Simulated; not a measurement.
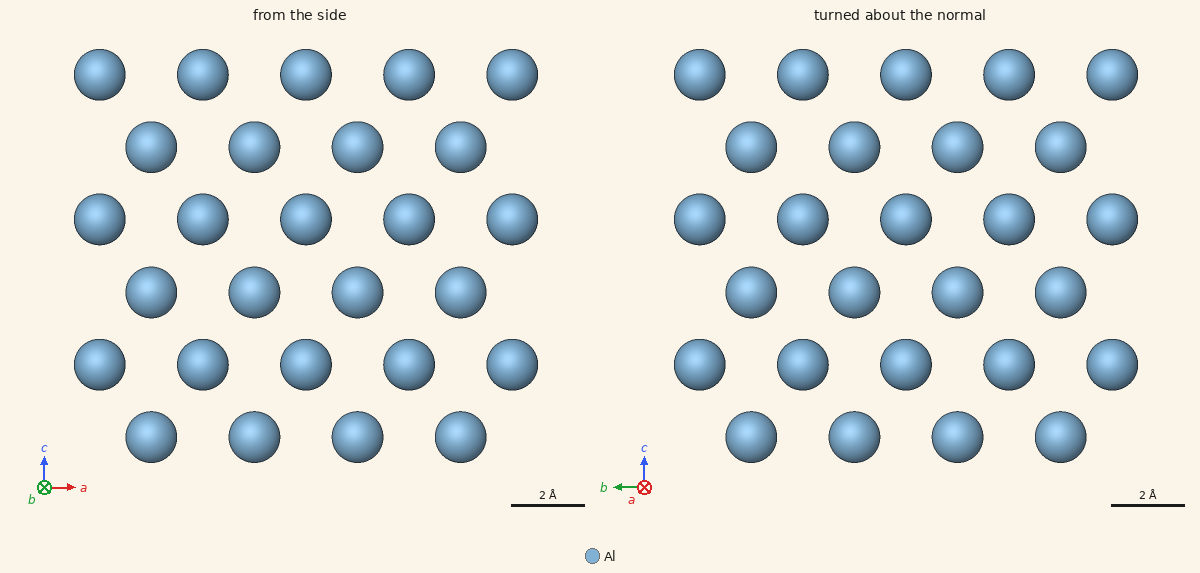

A spheres-only picture of a periodic slab, seen from the side and turned about the normal. The surface normal points up in side views; the vacuum is left out. 4×4 cells are drawn in the plane, with atoms at the edges repeated.

The cell holds 6 Al. The slab was cut from bulk Al (Fm-3m).

What is the slab's thickness, atom centre to atom centre?

Answer. About 10 Å from the lowest to the highest atom.

What layers make up the slab, from top to bottom?

Answer. Six planes: Al / Al / Al / Al / Al / Al.

Which crystal face is exposed?

Answer. (1 0 0).

Theory: DFT PBEsol, scalar-relativistic, plane waves, PAW. Numerical settings: a 420 eV plane-wave basis, k-points on a 12×12×1 grid, Gaussian smearing of 0.1 eV, no spin polarisation.

Work functions?

Answer. 4.30 eV on both faces.

It goes back to a structure as deposited in the Crystallography Open Database, from which, or from its relaxed cell, a slab was cut. The atoms were relaxed in a fixed cell with DFT PBEsol, scalar-relativistic, plane waves, PAW.

The PBEsol relaxation behind this (6 atoms in its input) needed 43 s of wall time on one thread of Intel Xeon at 2.5 GHz (Skylake/Cascade Lake), with a peak memory of 0.42 GiB. The host was shared, and the program was a development build.
